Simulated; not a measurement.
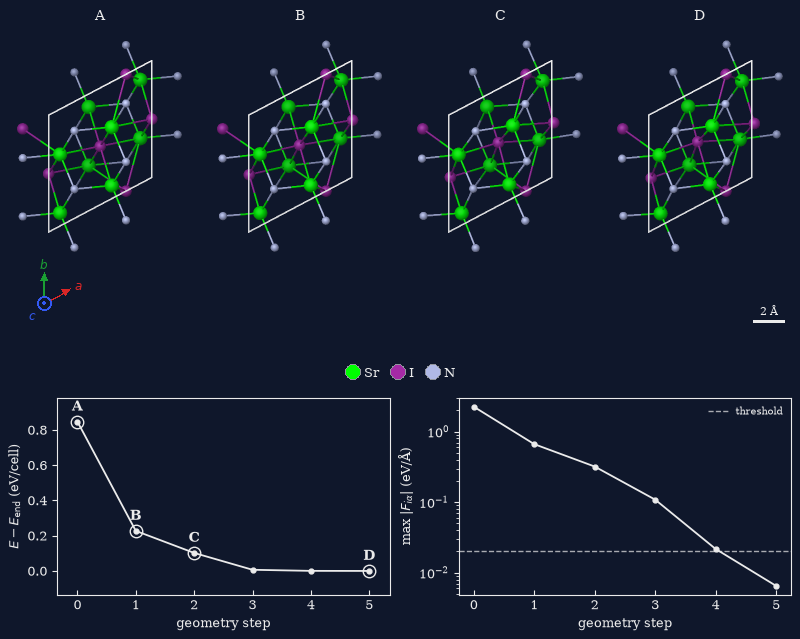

Frames of a relaxation of a defect cell of composition Sr8I3N4 (started half-way along a vacancy jump, in the symmetry of that start), marked on the history of the run. The picture is a ball-and-stick view of the cell of the calculation, reduced to other axes (origin shifted), seen along the c axis. Lengths and directions refer to the drawn axes.

Level of theory: DFT PBE+D3(BJ), scalar-relativistic, plane waves, PAW.

Input
```yaml
crystal:
  lattice:
    - [-3.9742350782, -6.8835770767, 0.0]
    - [-7.9484701565, 0.0, 0.0]
    - [-1.9871175391, -1.1472628461, -7.697662096]
  atoms:
    - { symbol: Sr, position: [0.6118152521, 0.6118152521, 0.3291084873] }
    - { symbol: Sr, position: [0.6118152521, 0.1118152521, 0.3291084873] }
    - { symbol: Sr, position: [0.1118152521, 0.6118152521, 0.3291084873] }
    - { symbol: Sr, position: [0.1118152521, 0.1118152521, 0.3291084873] }
    - { symbol: Sr, position: [0.8881847479, 0.8881847479, 0.6708915127] }
    - { symbol: Sr, position: [0.8881847479, 0.3881847479, 0.6708915127] }
    - { symbol: Sr, position: [0.3881847479, 0.8881847479, 0.6708915127] }
    - { symbol: Sr, position: [0.3881847479, 0.3881847479, 0.6708915127] }
    - { symbol: I, position: [0.0, -0.25, 0.0] }
    - { symbol: I, position: [0.5, 0.5, 0.0] }
    - { symbol: I, position: [0.5, 0.0, 0.0] }
    - { symbol: "N", position: [0.75, 0.75, 0.5] }
    - { symbol: "N", position: [0.75, 0.25, 0.5] }
    - { symbol: "N", position: [0.25, 0.75, 0.5] }
    - { symbol: "N", position: [0.25, 0.25, 0.5] }
basis:
  ecutwfc: 420
kpoints:
  mp_grid: { grid: [4, 4, 4] }
hamiltonian:
  xc: pbe
  dispersion: d3bj
scf:
  occupations: { method: gaussian, width: 0.05 }
output:
  forces: true
  stress: true
  eigenvalues: true
  write_density: true
  write_potential: true
  elf: true
  volumetric_format: npy
relax:
  adjacent_minimum: "off"
  f_tol: 0.02
  max_steps: 60
  escape_saddle: false
```

Run as
```bash
dft run input.yaml --threads 4 --pin off --max-ram 9216MiB --backend cpu --events-out ev --progress --plain --runs-dir out
```

What happens along the run?

Answer. The largest moves, 0.35 Å, are those of I10 and I11. I11 goes along [−1 2 0]. By element the largest moves are I 0.35 Å, Sr 0.24 Å, N 0.07 Å. The cell doesn't change. Some distances before and after: I9–I10 3.442 → 3.788 Å, Sr3–I10 3.418 → 3.654 Å, Sr3–I9 2.781 → 3.006 Å, Sr4–I11 3.418 → 3.233 Å. Among the angles between lasting bonds that change: Sr2–I10–Sr7 180.0° → 167.3°, Sr1–I10–Sr8 180.0° → 169.8°, N12–Sr5–N13 97.4° → 106.5°. Over 5 geometry steps the energy falls by 0.847 eV per cell of the calculation. The largest force component goes from 2.3 to 0.0065 eV/Å. From step 0 to 1: Sr atoms move most (0.20 Å), energy −0.620 eV per cell of the calculation. From step 1 to 2: I atoms move most (0.19 Å), energy −0.125 eV per cell of the calculation. From step 2 to 5: Sr atoms move most (0.08 Å), energy −0.102 eV per cell of the calculation.

Limits of the set-up: the cell has an odd number of electrons but was run without spin polarisation; the periodic images lie only 7.9 Å apart, so the values are limited by the cell's size.

The PBE+D3(BJ) relaxation behind this (15 atoms in its input) took 2.5 min of wall time on 4 threads (processor not recorded). The program was a development build.
